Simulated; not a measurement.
**Mn2GeO4: density, localisation and related maps**

```xyz
14
Lattice="5.2954 0.0000 0.0000 0.0000 9.3329 0.0000 0.0000 0.0000 2.9727" Properties=species:S:1:pos:R:3 pbc="T T T"
Mn    0.3294    3.0070    1.4864
Mn    4.9660    6.3258    1.4864
Mn    2.9771    1.6594    1.4864
Mn    2.3183    7.6735    1.4864
Ge    0.0000    0.0000    0.0000
Ge    2.6477    4.6664    0.0000
O     1.2153    0.4041    1.4864
O     4.0801    8.9287    1.4864
O     3.8630    4.2623    1.4864
O     1.4324    5.0705    1.4864
O     1.9709    2.9314    0.0000
O     3.3244    6.4014    0.0000
O     4.6186    1.7350    0.0000
O     0.6768    7.5979    0.0000
```

Space group Pbam; not relaxed (largest force 0.7 eV/Å); site moments Mn: +4.0 μB (×2) and −4.0 μB (×2) in one cell of 14 atoms, with smaller moments on O (±0.05 μB) (antiferromagnetic in this solution, which needn't be the ground state, with some nearest magnetic neighbours parallel and some opposed); the program warned that a starting moment wasn't kept; spin-polarised.

Computed with DFT, PAW plane waves, PBE.

Core electrons are frozen (PAW), and the valence fields are smoothed inside the atomic spheres.

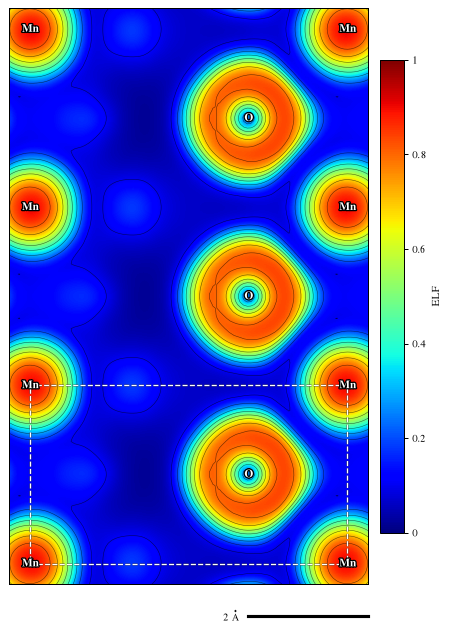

Figure 1. ELF on the (010) plane of the conventional cell.

Question: What do the fields say about this system?

Answer:
- The section cuts through Mn and O sites.
- Mn–O (2.22 Å): the ELF peaks at about 0.85 in the valence shell of O, 0.6 Å from its nucleus, and is about 0.15 at the midpoint; no shared electron pair shows on this line.
- The features right at Mn lie inside the PAW spheres, where the map follows smoothed inner orbitals and isn't to be read closely.

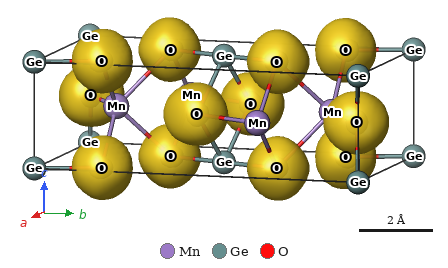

Figure 2. Isosurface of the ELF at 0.65 (yellow), seen slightly off an axis. Core shells are left out. Sticks mark near contacts.

Question: Where are the electrons localised?

Answer: At this value the surface marks out eight regions wrapped around O (the valence shell of each), counted in one cell of 14 atoms. Any copies at cell faces, edges or corners count once. Along the contacts the grid gives the following. Ge–O (1.86 Å): the ELF peaks at about 0.80 in the valence shell of O, 0.6 Å from its nucleus, and is about 0.50 at the midpoint. Mn–O (2.16 Å): the ELF peaks at about 0.85 in the valence shell of O, 0.6 Å from its nucleus, and is about 0.15 at the midpoint; no shared electron pair shows on this line.

Question: What Bader charges does the calculation give?

Answer: Electrons move from Mn and Ge towards O. Bader charges: Mn +1.41, Ge +2.36 and O −1.30 e.

Run time: the run behind this (14 atoms in its input) took 3.4 min on 2 threads (processor not recorded). The program was a development build.
